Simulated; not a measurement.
Consider this structure.

```cif
data_structure
_symmetry_space_group_name_H-M 'P 1'
_symmetry_Int_Tables_number 1
_cell_length_a 4.2063
_cell_length_b 4.2063
_cell_length_c 6.9051
_cell_angle_alpha 90.000
_cell_angle_beta 90.000
_cell_angle_gamma 120.000
_cell_volume 105.80
loop_
_atom_site_label
_atom_site_type_symbol
_atom_site_fract_x
_atom_site_fract_y
_atom_site_fract_z
_atom_site_occupancy
In1 In 0.66667 0.33333 0.00017 1
In2 In 0.33333 0.66667 0.50017 1
P1 P 0.66667 0.33333 0.37483 1
P2 P 0.33333 0.66667 0.87483 1
```

Question: Give a crystallographic description of this input.

Answer: Formula: InP. It belongs to space group P6_3mc (No. 186) and has a primitive hexagonal lattice. This arrangement goes by the name wurtzite. The cell comprises 2 formula units: 2 In, 2 P. Each In atom has four P in a tetrahedral arrangement at 2.58 to 2.59 Å around it. P is linked to four In in a tetrahedral arrangement at 2.58 to 2.59 Å. The bonds build a three-dimensional framework.

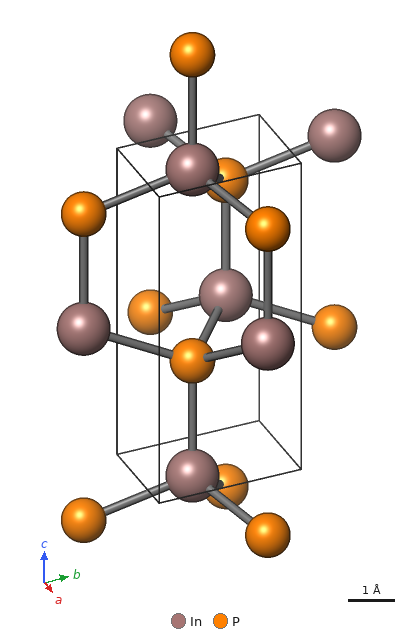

Ball-and-stick model, viewed slightly off an axis. The edges of the conventional unit cell are marked. Atoms outside the box are added where they are bonded to one inside.

The initial geometry was a structure listed in the Materials Project. Earlier steps of the study, as a rule a relaxation of our own, may have changed the cell and positions, so they can lie some per cent off the listed ones. It went into a calculation with the program.

Cost: a run of the PBE single point behind this (48 atoms in its input) needed 33 s of wall time on 4 threads of Arm Neoverse V1, with a peak memory of 3.1 GiB. Launch command: `dft run input.yaml --threads 4 --pin off --max-ram 6144MiB --backend cpu --events-out ev --progress --plain --runs-dir out`. The host was shared with other jobs. The program was a development build.
